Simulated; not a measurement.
Geometry relaxation, with input and output: ZrN (part 2 of 2)

The same run, continued: ZrN (slab, 8 atoms in the cell); DFT r2SCAN, scalar-relativistic, plane waves, PAW, no spin polarisation; cutoff 500 eV, 9×9×1 k-mesh, Gaussian smearing of 0.1 eV. The structure derives from an entry of the Crystallography Open Database. The input holds or restrains some coordinates. It belongs to a series of runs on one base structure; here: clean slab, lower half held.

Geometry of the input (Å; fractional positions):
```
3.2430  0.0000  0.0000
0.0000  3.2430  0.0000
0.0000  0.0000  23.8794
Zr 0.5000  0.5000  0.3560
N  0.0000  0.0000  0.3560
Zr 0.0000  0.0000  0.4520
N  0.5000  0.5000  0.4520
Zr 0.5000  0.5000  0.5480
N  0.0000  0.0000  0.5480
Zr 0.0000  0.0000  0.6440
N  0.5000  0.5000  0.6440
```

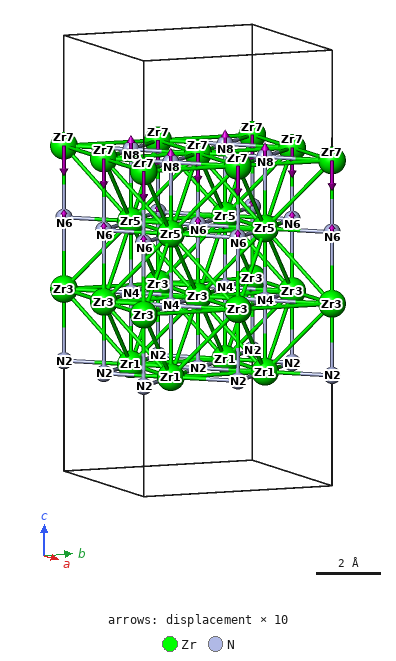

Fig. 1: The starting structure with the displacements as pink arrows, magnified 10 times (ball-and-stick view of the 2 × 2 repeat of the cell, with the vacuum cut short, seen slightly off an axis). The energy falls by 14.0 meV per atom in 4 geometry steps. The largest force component left free by the constraints goes from 1.5 to 0.02 eV/Å. Zr7 moves most: 0.099 Å. By element the largest moves are Zr 0.099 Å, N 0.047 Å. The cell stays as it was. Distances before and after: N6–Zr7 2.293 → 2.168 Å, Zr5–Zr7 3.243 → 3.175 Å, Zr5–N8 2.293 → 2.342 Å, Zr3–N6 2.293 → 2.319 Å. Among the angles that change: Zr7–N8–Zr7 180.0° → 172.8°, Zr5–N8–Zr7 90.0° → 86.4°. (Atoms are counted from 1 in the order of the input.)

```
WARN: The output density's exchange-correlation potential varies sharply where the density is thin. Do not read a vacuum level from v_tot or v_xc, or from such a field of the output density. On a cell that repeats whose density bears no net charge and no dipole along the vacuum's axis use v_es (v_loc + v_h of the components); under efield.dipole_correction with no amplitude use v_es + v_field, which holds any external_charges[].barrier, or the levels of the report's work_function block, which leave it out; under a non-zero efield.amplitude the vacuum is tilted and has no level; on a cell that repeats and bears such a dipole with no correction it is tilted too, and efield.dipole_correction with no amplitude gives each side of its ramp a level where efield: is served; in a cell that repeats whose density bears a net charge (total_charge, or a fill off its count) it is curved and has none; of a slab under crystal.periodic whose density bears no net charge use v_es, which has a level on each side, short of where the two are joined; of another it falls or rises all the way out and has none; of a slab beside external_charges read slab_vacuum_level instead, which it has where they leave it neutral. The grid or the basis barely resolves most such structure, and the values can differ between equally converged runs; as a rule a tighter scf.convergence.dr2_threshold does not remove it. Where the density itself ripples (under the LDA too) a higher basis.ecutwfc lessens it. The files hold the spikes' plane waves up to the density's cutoff. Files: v_tot_of_output_density and the like, and their columns of v_z.tsv (output.write_potential); v_xc_of_output_density and the like, and their columns of v_comp_z.tsv (output.write_potential_components). Measured: with its Gaussian average of σ = 0.25 Å subtracted twice, the exchange-correlation potential is over 0.1 eV at 6443 of the grid points where the equally averaged density (valence and model cores) is under 1e-3 e/Å³, and 3.73 eV at the most among them, at an averaged density of 6.8e-7 e/Å³. The input density's (outcome.potential() and, of a run that writes arrays, v_tot and v_xc) is over 0.1 eV, so measured, at 7327 points of its own thin density, 4.69 eV at the most. See output.write_potential in the manual, Limitations
SCF converged after 2 iterations
Free energy (F): -18332.639013 eV
Harris-Foulkes:  -18332.639013 eV  (|F-HF|=3.84e-8)
Internal energy: -18332.618227 eV  (E = F + TS)
E sigma→0 (E₀):  -18332.628620 eV
Entropy (-TS):   -0.020786 eV (-2.598 meV/atom)
Fermi energy:    5.497884 eV
Dipole field:    D = 0.017296 V/Å  (p = 0.024004 e·Å, saw-weighted, corrected)
Work function:   Φ+ = 2.1006 eV   Φ− = 2.5136 eV
Levels:          The Fermi level and band energies are counted from a zero that moves with the ramp; work functions are not
--- Per-component energies (eV) ---
  E_band       = -989.089641
  E_kinetic    = 1859.247850
  E_local      = -64526.164658  (includes V_loc(G=0)·N_el)
  E_nonlocal   = 490.017832
  E_hartree    = 31352.422382
  E_xc         = -866.911217
  E_vxc        = -1189.765615  (∫ρ·V_xc dr)
  E_paw        = -12395.395886  (= ΣΔE_a)
  E_vpaw       = -396.558476  (= ΣTr[D̂ρ^β])
  E_aug_tail   = 0.000102  (compensation charges beyond the density's cutoff)
  E_vtau       = 69.272603  (kinetic-family band-sum trace: ∫τ·v_τ [+ j·A + Jᵃ·Aᵃ] dr)
  E_efield     = 0.000208  (sawtooth field / dipole correction)
  E_vefield    = 0.014906  (∫n·V_field dr)
  E_ewald      = 25754.942386
  E_core_change = -0.777225  (= ΣΔE_core)
  E_smearing   = -0.020786  (= −TS)
  E_closure    = 0.000000  (closes the sum)
  Σ components = -18332.639013   (vs F -18332.639013, Δ=0.00e0)
--- Forces (eV/Å), atoms counted from 1 ---
  atom   1  Zr     0.00000000     0.00000000     1.48476698
  atom   2  N      0.00000000     0.00000000    -0.69891163
  atom   3  Zr    -0.00000000     0.00000000     0.14850474
  atom   4  N     -0.00000000     0.00000000    -0.93236393
  atom   5  Zr    -0.00000000     0.00000000    -0.00451643
  atom   6  N     -0.00000000     0.00000000     0.01959604
  atom   7  Zr     0.00000000     0.00000000    -0.00848408
  atom   8  N      0.00000000     0.00000000    -0.00844538
  max |Σ_I F_I| component: 1.46e-4 eV/Å
--- Band table (eV; the first three rows and the last of 15) ---
  k-point 0: bands = ["-46.2345", "-46.0734", "-45.8952", "-45.7803", "-23.9168", "-23.8248", "-23.4348", "-23.3282", "-23.3282", "-23.2252", "-23.2252", "-23.0750", "-23.0750", "-23.0177", "-22.9189", "-22.9189", "-11.7243", "-11.3971", "-10.8095", "-10.6614", "-0.4666", "-0.1719", "1.0766", "1.4495", "1.6692", "1.6692", "1.8426", "1.8426", "2.1483", "2.5762", "2.5762", "2.7656", "2.7656", "2.8857", "3.9518", "4.8382", "5.3367", "5.6545", "5.6545", "6.2075", "7.1406", "7.1406"]
  k-point 1: bands = ["-46.2283", "-46.0661", "-45.8883", "-45.7781", "-23.9045", "-23.8306", "-23.5275", "-23.3842", "-23.3143", "-23.2466", "-23.2089", "-23.1889", "-23.0667", "-22.9854", "-22.9644", "-22.9173", "-11.5660", "-11.2607", "-10.6639", "-10.5188", "-0.5518", "-0.2753", "0.8326", "0.9478", "1.2011", "1.2814", "1.3664", "1.4389", "1.7705", "1.9209", "2.1200", "2.2849", "3.1542", "3.7217", "4.5869", "5.3218", "5.4540", "5.5794", "5.7370", "6.4136", "7.1078", "7.1242"]
  k-point 2: bands = ["-46.2124", "-46.0475", "-45.8701", "-45.7731", "-23.9132", "-23.8346", "-23.7271", "-23.5664", "-23.3504", "-23.3234", "-23.2790", "-23.1649", "-23.0715", "-23.0452", "-22.9579", "-22.9157", "-11.1570", "-10.9088", "-10.2850", "-10.1472", "-0.9141", "-0.7479", "-0.0275", "0.1196", "0.4866", "0.5686", "0.6281", "0.6347", "0.9971", "1.2306", "1.2417", "1.3929", "4.4690", "4.9946", "5.5230", "5.7458", "5.8715", "6.0454", "6.4299", "6.8469", "7.2449", "7.2984"]
  k-point 14: bands = ["-46.1382", "-45.9674", "-45.7837", "-45.7240", "-23.8379", "-23.8247", "-23.7532", "-23.7231", "-23.6993", "-23.5882", "-23.5181", "-23.4994", "-23.3077", "-23.2862", "-23.2399", "-23.1874", "-11.3061", "-11.2121", "-10.4948", "-10.3617", "-0.0069", "0.0117", "0.3115", "0.3498", "0.5143", "0.5475", "1.0744", "1.1874", "1.4912", "1.7781", "1.8609", "2.0871", "3.0012", "3.3018", "4.9529", "5.0745", "7.2380", "7.2674", "8.1349", "8.5362", "9.2614", "9.2867"]
--- Relaxed structure (5 steps of the walk, 5 accepted, 0 SCFs on fresh bases) ---
  F+E_penalty+E_count = -18332.63901279 eV   max|allowed force component| = 1.962e-2 eV/Å
  atoms:
    - { symbol: Zr, position: [0.49999999999999994, 0.49999999999999994, 0.35595594859999996] }
    - { symbol: N, position: [0.0, 0.0, 0.35595594859999996] }
    - { symbol: Zr, position: [0.0, 0.0, 0.45198531619999993] }
    - { symbol: N, position: [0.49999999999999994, 0.49999999999999994, 0.45198531619999993] }
    - { symbol: Zr, position: [0.49999999999999994, 0.49999999999999994, 0.5479419127257908] }
    - { symbol: N, position: [5.938800660562474e-35, 0.0, 0.549116244994001] }
    - { symbol: Zr, position: [-3.5632803963374842e-34, 0.0, 0.6399184145412133] }
    - { symbol: N, position: [0.49999999999999994, 0.49999999999999994, 0.6460013416752445] }
```

### Trajectory as extended XYZ (Å, eV, eV/Å), 5 frames, from step=1 to step=5
```
8
Lattice="3.2430 0.0000 0.0000 0.0000 3.2430 0.0000 0.0000 0.0000 23.8794" Properties=species:S:1:pos:R:3:forces:R:3 step=1 energy=-18332.52710
Zr    1.6215    1.6215    8.5000    0.0000   0.0000   1.4952
N     0.0000    0.0000    8.5000    0.0000   0.0000  -0.7473
Zr    0.0000    0.0000   10.7931    0.0000   0.0000  -0.0803
N     1.6215    1.6215   10.7931    0.0000   0.0000  -0.8367
Zr    1.6215    1.6215   13.0862    0.0000   0.0000   0.0803
N     0.0000    0.0000   13.0862    0.0000   0.0000   0.8367
Zr    0.0000    0.0000   15.3794    0.0000   0.0000  -1.4952
N     1.6215    1.6215   15.3794    0.0000   0.0000   0.7473
8
Lattice="3.2430 0.0000 0.0000 0.0000 3.2430 0.0000 0.0000 0.0000 23.8794" Properties=species:S:1:pos:R:3:forces:R:3 step=2 energy=-18332.59076
Zr    1.6215    1.6215    8.5000    0.0000   0.0000   1.4596
N     0.0000    0.0000    8.5000    0.0000   0.0000  -0.7072
Zr    0.0000    0.0000   10.7931    0.0000   0.0000   0.2150
N     1.6215    1.6215   10.7931    0.0000   0.0000  -0.9074
Zr    1.6215    1.6215   13.1171    0.0000   0.0000  -0.6515
N     0.0000    0.0000   13.0850    0.0000   0.0000  -0.1564
Zr    0.0000    0.0000   15.2187    0.0000   0.0000   1.1829
N     1.6215    1.6215   15.4465    0.0000   0.0000  -0.4362
8
Lattice="3.2430 0.0000 0.0000 0.0000 3.2430 0.0000 0.0000 0.0000 23.8794" Properties=species:S:1:pos:R:3:forces:R:3 step=3 energy=-18332.63719
Zr    1.6215    1.6215    8.5000    0.0000   0.0000   1.4668
N     0.0000    0.0000    8.5000    0.0000   0.0000  -0.6953
Zr    0.0000    0.0000   10.7931    0.0000   0.0000   0.1114
N     1.6215    1.6215   10.7931    0.0000   0.0000  -0.9066
Zr    1.6215    1.6215   13.0896    0.0000   0.0000  -0.0781
N     0.0000    0.0000   13.1032    0.0000   0.0000   0.1697
Zr    0.0000    0.0000   15.2852    0.0000   0.0000  -0.1616
N     1.6215    1.6215   15.4189    0.0000   0.0000   0.0944
8
Lattice="3.2430 0.0000 0.0000 0.0000 3.2430 0.0000 0.0000 0.0000 23.8794" Properties=species:S:1:pos:R:3:forces:R:3 step=4 energy=-18332.63872
Zr    1.6215    1.6215    8.5000    0.0000   0.0000   1.4842
N     0.0000    0.0000    8.5000    0.0000   0.0000  -0.7049
Zr    0.0000    0.0000   10.7931    0.0000   0.0000   0.1392
N     1.6215    1.6215   10.7931    0.0000   0.0000  -0.9440
Zr    1.6215    1.6215   13.0814    0.0000   0.0000   0.0415
N     0.0000    0.0000   13.1091    0.0000   0.0000   0.0537
Zr    0.0000    0.0000   15.2806    0.0000   0.0000  -0.0222
N     1.6215    1.6215   15.4299    0.0000   0.0000  -0.0462
8
Lattice="3.2430 0.0000 0.0000 0.0000 3.2430 0.0000 0.0000 0.0000 23.8794" Properties=species:S:1:pos:R:3:forces:R:3 step=5 energy=-18332.63901
Zr    1.6215    1.6215    8.5000    0.0000   0.0000   1.4847
N     0.0000    0.0000    8.5000    0.0000   0.0000  -0.6989
Zr    0.0000    0.0000   10.7931    0.0000   0.0000   0.1485
N     1.6215    1.6215   10.7931    0.0000   0.0000  -0.9324
Zr    1.6215    1.6215   13.0845    0.0000   0.0000  -0.0046
N     0.0000    0.0000   13.1125    0.0000   0.0000   0.0196
Zr    0.0000    0.0000   15.2808    0.0000   0.0000  -0.0084
N     1.6215    1.6215   15.4261    0.0000   0.0000  -0.0085
```

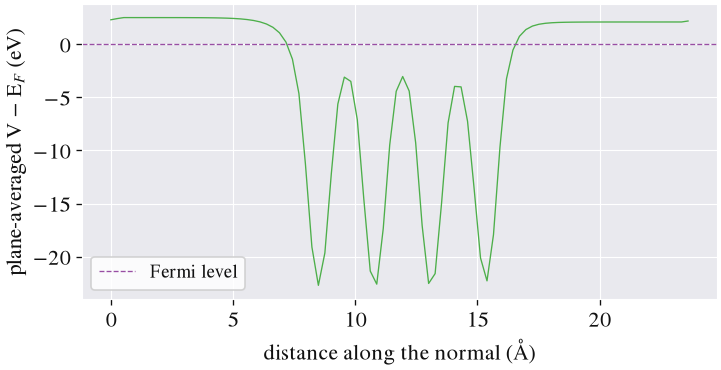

Fig. 2: Plane average of the electrostatic potential energy of an electron across the cell, from the Fermi level. The vacuum level lies 2.10 eV above the Fermi level on the upper side and 2.51 eV on the lower.

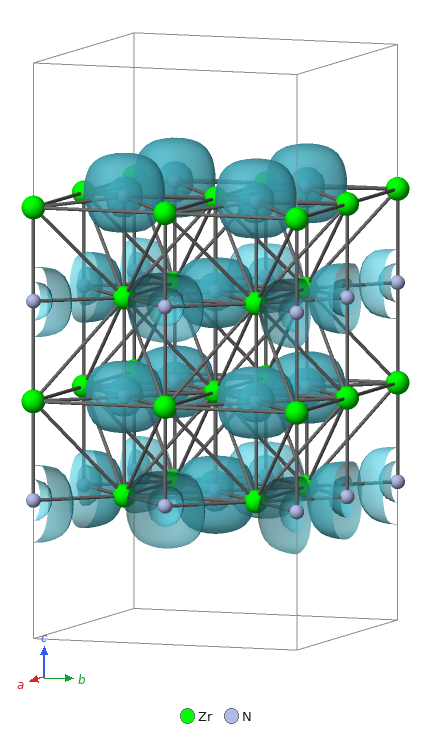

Fig. 3: Isosurface of the ELF at 0.7 (cyan), seen slightly off an axis. Core shells and regions of very low density are left out. Sticks mark near contacts. Values along some short contacts: Zr–N (2.17 Å): the ELF peaks at about 0.80 in the valence shell of N, 0.6 Å from its nucleus, and drops to about 0.20 between the two atoms; no shared pair; the contact is polar. Zr–Zr (3.18 Å): the ELF is about 0.15 at the midpoint (no shared electron pair). In a PAW calculation such maps are meaningful between the atoms, not at the nuclei.

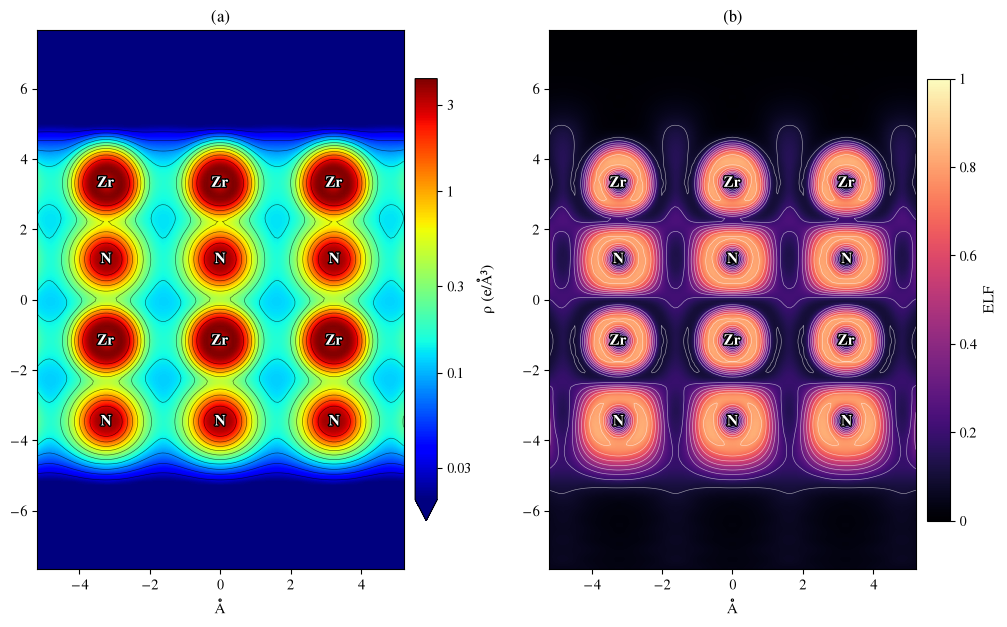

Fig. 4: (a) valence electron density; (b) electron localisation function on the (010) plane of the calculation cell, a cut from vacuum to vacuum. Atoms in the plane: N and Zr. Zr–N (2.17 Å): ρ at the midpoint is about 0.61 e/Å³; the ELF peaks at about 0.80 in the valence shell of N, 0.6 Å from its nucleus, and drops to about 0.20 between the two atoms; no shared pair; the contact is polar. Zr–N (2.29 Å): ρ at the midpoint is about 0.45 e/Å³; the ELF peaks at about 0.80 in the valence shell of N, 0.6 Å from its nucleus, and drops to about 0.15 between the two atoms; a polar contact without a shared pair, in a metal. Zr–N (2.32 Å): ρ is about 0.42 e/Å³ halfway; the ELF peaks at about 0.80 in the valence shell of N, 0.6 Å from its nucleus, and drops to about 0.10 between the two atoms; no shared pair; the contact is polar. Zr–Zr (3.24 Å): the density is about 0.16 e/Å³ at the midpoint; the ELF is about 0.15 at the midpoint; no localised pair between them. The density dies away to nearly zero in the vacuum. The strong features right at Zr lie inside the PAW spheres (semicore, d or f shells) and say nothing about bonding.

### Key numbers

```csv
quantity,value
outcome,converged under the restraints of the input
electrons treated,68
free energy,−18332.6390 eV
"work function, top face",2.10 eV
"work function, bottom face",2.51 eV
Fermi energy,5.498 eV
gap on the k-point mesh,none (metallic)
final volume,251.13 Å³
work function (upper face),2.10 eV
"largest force (length of the vector) at the end, held atoms and coordinates included",1.485 eV/Å
hardware,"2 threads of Arm Neoverse V2, 24 GiB of memory available, shared host"
wall time,1.8 min (CPU time 3.5 min)
peak memory,0.89 GiB
```

### Notes

The program warns: the exchange-correlation potential is rough where the density is thin.
